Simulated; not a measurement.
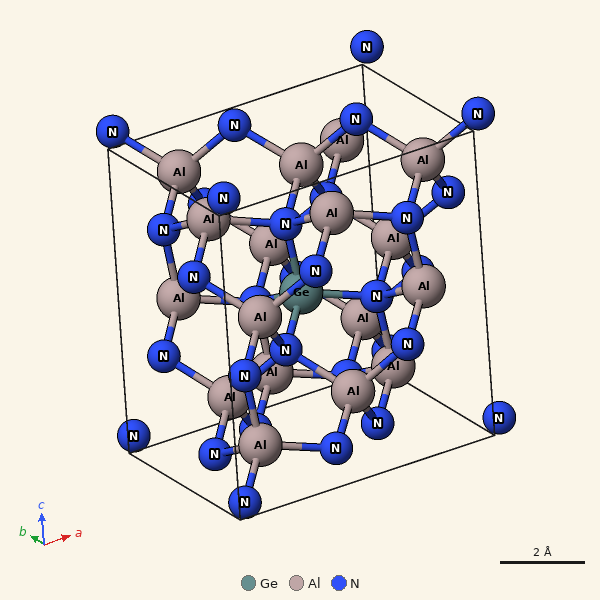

We look at a ball-and-stick model of the crystal slightly off an axis. The parallelepiped is the supercell. The host is AlN, in a cell of 36 sites, and the cell carries a charge of +1.

What imperfection does the supercell contain?

Answer. Germanium on an aluminium site (a substitutional impurity). It is bonded to four N in a tetrahedral arrangement at about 1.9 Å.

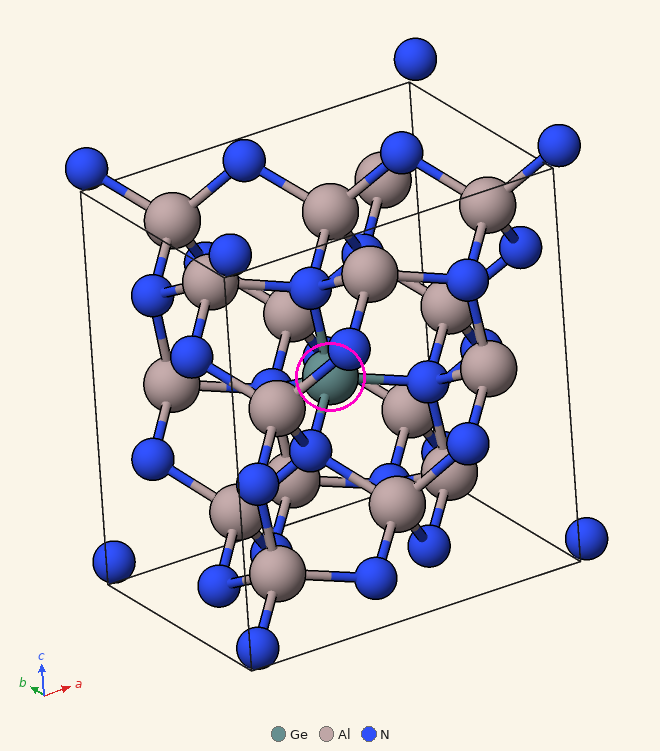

The same cell with a ring at the defect's site.

The atoms were relaxed in the host's cell with the program, DFT PBEsol, scalar-relativistic, plane waves, PAW.

The PBEsol relaxation behind this (36 atoms in its input) needed 17 s (wall time) on 8 threads of Arm Neoverse V1, with a peak memory of 0.77 GiB. The machine was shared, and the program was a development build.
